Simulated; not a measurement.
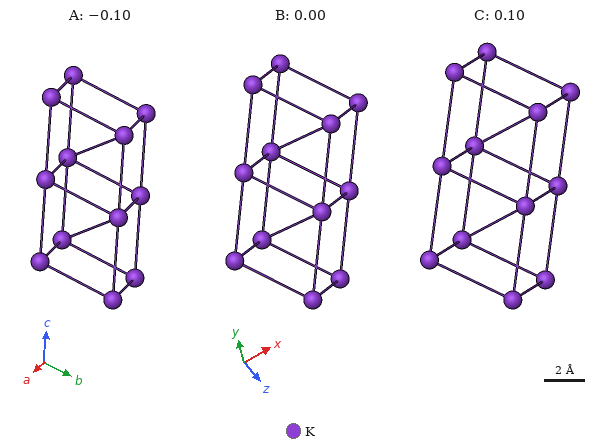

A crystal of K (Im-3m): the cell is strained equally along x and y, with the atoms kept at their fractional coordinates. x, y and z are the Cartesian axes of the input. A ball-and-stick model of the cell of the calculation, repeated 1 × 1 × 2 with one cell outlined, seen slightly off an axis.

The calculation used DFT PBE, scalar-relativistic, plane waves, PAW. Set-up: plane-wave cutoff 420 eV; k-point mesh 14 × 14 × 14; occupations gaussian; smearing width 0.15 eV; no spin polarisation. Energies (free energies at the smearing named) are counted from the cell as listed in its source, which wasn't relaxed.

**Rank the frames from lowest to highest energy.**

Lowest first: B (the strain 0.00, 0.0 meV/atom), C (the strain 0.10, 20.3 meV/atom), A (the strain −0.10, 54.3 meV/atom). Over the whole scan: of the computed points the lowest is at the strain 0.025, −0.2 meV/atom. The end points stand at 54.3 meV/atom (−0.10) and 20.3 meV/atom (0.10). The distortion takes the space group from Im-3m to I4/mmm. At the strain −0.10 the cell of the drawing goes a 4.535 → 4.238 Å, b 4.535 → 4.238 Å, c 4.535 → 4.238 Å, α 109.5° → 112.4°, β 109.5° → 112.4°, γ 109.5° → 103.7°.

Time and hardware: 10 of the runs behind this (PBE single point) took 3.1 to 7.5 s of wall time each (median 5.2 s), on one thread of Arm Neoverse N1 or virtual AMD Turin (Zen 5). Launch command: `dft run input.yaml --threads 1 --pin off --max-ram 2560MiB --backend cpu --events-out ev --progress --plain --runs-dir out`. The hosts were shared, and the program was a development build.
